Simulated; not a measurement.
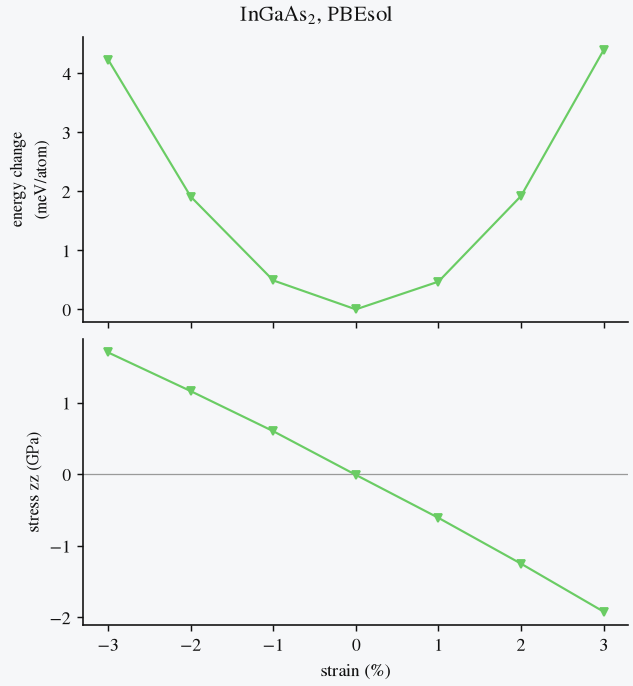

The plot gives the computed energy change and stress zz against strain for InGaAs₂, space group P-4m2 (No. 115).

Cell as given: a = 4.144 Å, b = 4.144 Å, c = 5.904 Å, α = 90.00°, β = 90.00°, γ = 90.00°; 4 atoms.

How it was computed, with an electronic-structure code: energy, stress and cell of a relaxed crystal along a series of strains, atoms and what the cell freedom names relaxed within the symmetry; stress is positive in compression; plane waves with PAW datasets, Γ-centred k mesh; energies extrapolated to zero smearing. Level: PBEsol, no spin polarisation.

wave cutoff 420 eV; k mesh 12×12×10; occupations Gaussian; smearing width 0.1 eV; strain kind uniaxial along c; cell freedom lengths a and b free, angles held.

The numbers behind the figure:

```tsv
strain (%)	energy change (meV/atom)	stress zz (GPa)
-3	4.23	1.70
-2	1.91	1.16
-1	0.49	0.60
0	0.00	-0.01
1	0.47	-0.61
2	1.92	-1.25
3	4.39	-1.92
```

Caveats: the gap is small or closes, and spin-orbit coupling could change it.

Wall-clock times with 4 atoms in the input: PBEsol single point, 50 s on one thread of Intel Xeon Platinum 8259CL (Skylake/Cascade Lake); PBEsol cell relaxation (6 runs), 2.5 to 2.9 min each on one thread of AMD EPYC 7R43 (Zen 3). This isn't a like-for-like benchmark. The hosts were shared with other jobs. The program was a development build.
